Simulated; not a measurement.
```yaml
crystal:
  lattice:
    - [8.51634, 0.00000, 0.00000]
    - [0.00000, 4.14738, 0.00000]
    - [0.00000, 0.00000, 6.10916]
  atoms:
    - { symbol: La, position: [0.18184, 0.25000, 0.11702] }
    - { symbol: La, position: [0.81816, 0.75000, 0.88298] }
    - { symbol: La, position: [0.31816, 0.75000, 0.61702] }
    - { symbol: La, position: [0.68184, 0.25000, 0.38298] }
    - { symbol: Ge, position: [0.03658, 0.25000, 0.63161] }
    - { symbol: Ge, position: [0.96342, 0.75000, 0.36839] }
    - { symbol: Ge, position: [0.46342, 0.75000, 0.13161] }
    - { symbol: Ge, position: [0.53658, 0.25000, 0.86839] }
```

Space group Pnma. The cell comes from a database of computed structures, not from a measurement.

Computed with DFT PBE, scalar-relativistic, plane waves, PAW.

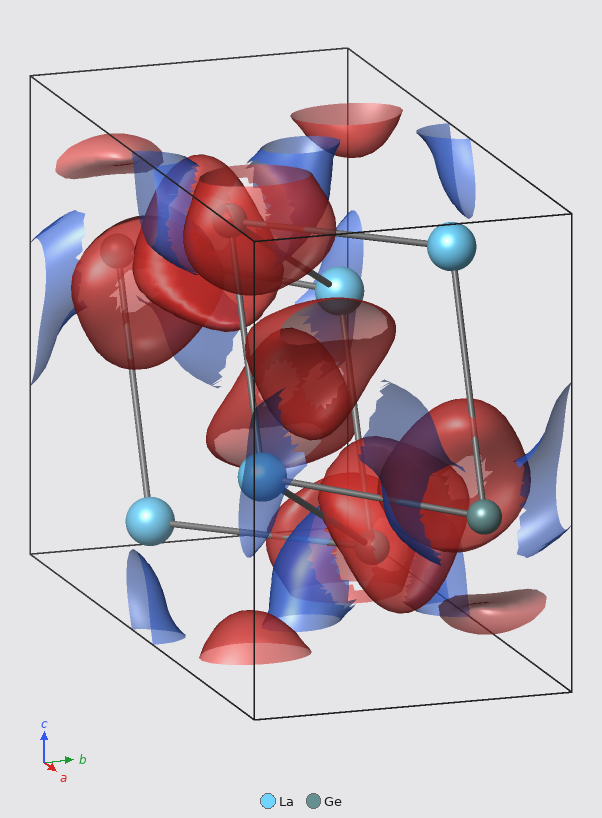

LaGe. Density of the crystal less the densities of its La sublattice and of the rest (Ge), each computed alone with the atoms in place (the rest with spin, the La sublattice without): red surfaces at +0.03 and blue ones at −0.03 e/Å³, in the conventional cell seen slightly off an axis (the regions close to the nuclei are left out). Cores are masked to 1.0 Å (La) and 0.8 Å (Ge).

Core electrons are frozen (PAW), so the fields are smoothed inside the atomic spheres.

**How does charge move when the La sublattice is put in?**

Over the whole cell, outside the masked cores, the largest gain, 0.07 e/Å³, lies 1.1 Å from a germanium nucleus, and the largest loss lies at the edge of the masked core of Ge. About 0.4 e is rearranged for each La atom. By Bader's partition La carries +1.14 e, so it gives electrons to the rest. Among metals such charges hang on how the charge between the atoms is shared out.

**What is E(crystal) − E(La sublattice) − E(rest) for each La atom?**

E(crystal) − E(La sublattice) − E(rest) is −3.6 eV for each La atom (negative: bound). The references are the frozen sublattices, not the elements, so this isn't a formation energy. A moment in a sublattice run without spin would make it less negative.

Cost: 3 timed runs behind this (inputs of 4 to 8 atoms) needed 50 s to 2.1 min of wall time each, on 2 threads of Arm Neoverse N1. Launch command: `dft run input.yaml --threads 2 --pin off --max-ram 4096MiB --backend cpu --events-out ev --progress --plain --runs-dir out`. The hosts were shared, so the times are rough. The program was a development build.
